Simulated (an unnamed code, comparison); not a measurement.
System: PtGa (chiral cubic, FeSi-type), space group P2_13 (No. 198).

Method: density functional and related methods for the ideal system with static nuclei, beside a published experiment (unnamed code).

measurement temperature 300 K.

The measurement: single-crystal X-ray diffraction; self-flux grown single crystal.

Settings: LDA: 420 eV, k mesh 8×8×8, own relaxed cell; PBE: 420 eV, k mesh 8×8×8, own relaxed cell; PBE+D3(BJ): 420 eV, k mesh 8×8×8, own relaxed cell; PBEsol: 420 eV, k mesh 8×8×8, own relaxed cell; r2SCAN: 500 eV, k mesh 8×8×8, own relaxed cell.

Describe the result: the volume of the conventional cell by several levels of theory beside the measured value. The cases: LDA; PBE; PBE+D3(BJ); PBEsol; r2SCAN.

The measured value is 118.47 ± 0.02 Å³. Nearest: PBE+D3(BJ). From nearest to farthest: PBE+D3(BJ) 118.6 (+0.1 %); r2SCAN 119.1 (+0.5 %); PBEsol 117.8 (−0.5 %); LDA 115.1 (−2.9 %); PBE 122.9 (+3.7 %) (values in Å³). The measurement lies within the span of the levels: LDA falls short and PBE overshoots, the usual pattern of over- and underbinding.

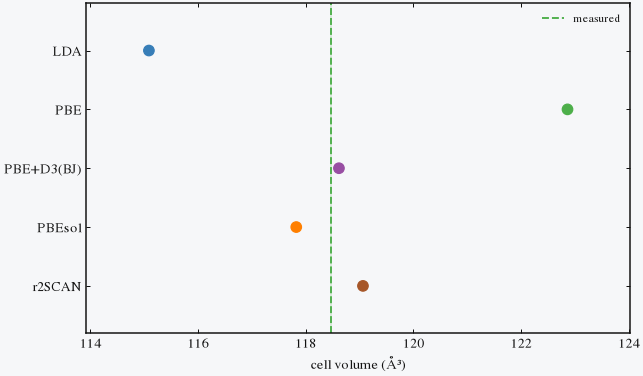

Note: about the measurement: room-temperature value, no zero-point or thermal correction; about the measurement and the calculation: same conventional cell with four formula units; measured at room temperature, computed for static nuclei; runs made as convergence tests (coarser mesh, lower cutoff, thinner slab) are left out here.

Notes kept with the whole set of runs made for this paper; some concern runs or levels that aren't shown here:
- The PBE, cutoff lowered to 240 eV run 'relax cell and atoms' ended as not converged.
- Cells, moduli and phonons were computed without spin-orbit coupling.
- The levels marked 'coarse k mesh' or 'cutoff lowered' are unconverged on purpose, to show what the saving costs.
- The levels differ in their occupations: smearing of 0.15 eV for PBE, coarse k mesh; smearing of 0.1 eV for LDA, PBE, PBE+D3(BJ), PBEsol, r2SCAN.

Wall times with 8 atoms in the input, where recorded: PBE single point (2 runs), 3.5 to 3.9 s each on 1 to 2 threads; PBE cell relaxation (3 runs), 23 s to 2.6 min each on 1 to 2 threads; PBEsol cell relaxation, 2.1 min on 2 threads; PBE+D3(BJ) cell relaxation, 2.3 min on 2 threads; LDA cell relaxation, 2.4 min on 2 threads; r2SCAN cell relaxation, 4.8 min on 2 threads. They ran on Arm Neoverse V2 or Intel Xeon 6975P-C (Granite Rapids). Each time covers all that its run computed. The hosts were shared with other jobs. The unnamed code was a development build.
